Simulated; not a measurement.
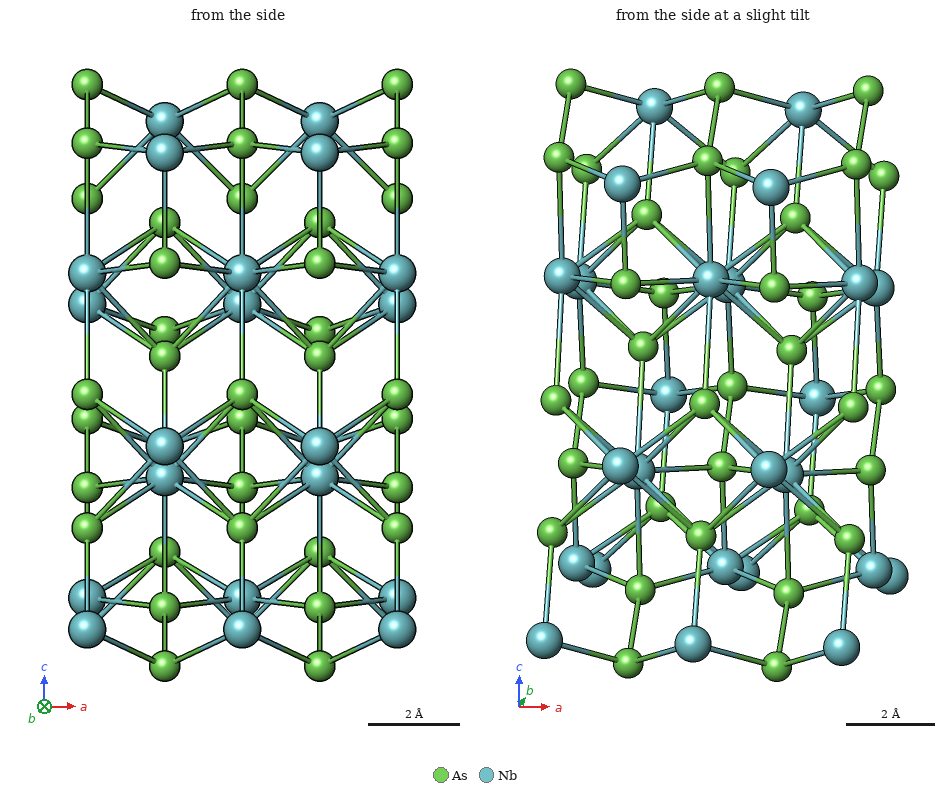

A ball-and-stick picture of a periodic slab, seen from the side and from the side at a slight tilt. The surface normal points up in side views; the vacuum is left out. 2×1 cells are drawn in the plane, with atoms at the edges repeated.

The cell holds 8 Nb, 14 As. The slab was cut from bulk NbAs2 (C2/m).

> How is each face terminated?

The top face ends in As, the bottom face in As. The two faces are alike.

> Give the thickness from the bottom atom to the top atom.

About 13 Å from the lowest to the highest atom.

> Which crystal face is exposed?

(1 0 -1).

It goes back to a structure as deposited in the Crystallography Open Database, from which, or from its relaxed cell, a slab was cut. The atoms were relaxed in a fixed cell with DFT PBE, scalar-relativistic, plane waves, PAW.

Cost: the PBE relaxation behind this (22 atoms in its input) took 32 min of wall time on 2 threads of Intel Xeon Platinum 8488C (Sapphire Rapids), with a peak memory of 3.1 GiB. The host was shared, so the time is rough. The program was a development build.
